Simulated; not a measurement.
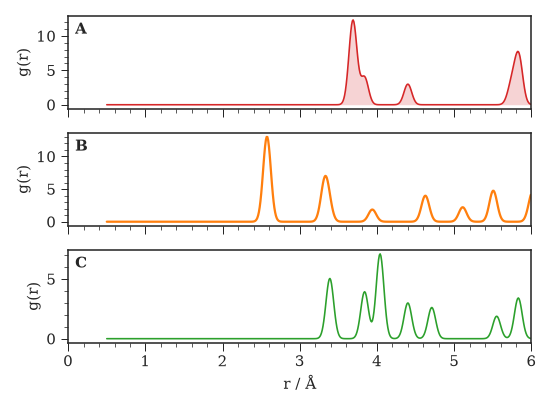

Partial pair correlation functions g(r) computed from the static structure of GeSe, each distance broadened by a Gaussian of σ = 0.05 Å. Basis of the simulation: a calculation's input that goes back to an entry of the Crystallography Open Database (an earlier step may have relaxed or displaced it).

```cif
data_structure
_symmetry_space_group_name_H-M 'P 1'
_symmetry_Int_Tables_number 1
_cell_length_a 10.8330
_cell_length_b 3.8355
_cell_length_c 4.3954
_cell_angle_alpha 90.000
_cell_angle_beta 90.000
_cell_angle_gamma 90.000
_cell_volume 182.63
loop_
_atom_site_label
_atom_site_type_symbol
_atom_site_fract_x
_atom_site_fract_y
_atom_site_fract_z
_atom_site_occupancy
Ge1 Ge 0.37899 0.75000 0.61130 1
Ge2 Ge 0.12101 0.25000 0.11130 1
Ge3 Ge 0.87899 0.75000 0.88870 1
Ge4 Ge 0.62101 0.25000 0.38870 1
Se1 Se 0.14650 0.75000 0.49760 1
Se2 Se 0.35350 0.25000 0.99760 1
Se3 Se 0.64650 0.75000 0.00240 1
Se4 Se 0.85350 0.25000 0.50240 1
```

Q: Which pair of elements belongs to which panel?

A: panel A is Se–Se (first distance 3.68–3.71 Å); panel B is Ge–Se (first distance 2.57–2.58 Å); panel C is Ge–Ge (first distance 3.39 Å).

Q: Give the first two coordination shells of each pair (distances closer than 0.12 Å counted as one shell; neighbours averaged over all atoms of the first element).

A:
```tsv
pair	first shell (Å)	neighbours in it	second shell (Å)	neighbours in the second
Se–Se	3.68–3.71	6 Se per Se	3.84	2
Ge–Se	2.57–2.58	3 Se per Ge	3.32–3.37	3
Ge–Ge	3.39	2 Ge per Ge	3.84	2
```

The PBE+D3(BJ) single point behind this (16 atoms in its input) needed 5.5 s of wall time on 4 threads (processor not recorded). Launch command: `dft run input.yaml --threads 4 --pin off --max-ram 5120MiB --backend cpu --events-out ev --progress --plain --runs-dir out`. The program was a development build.
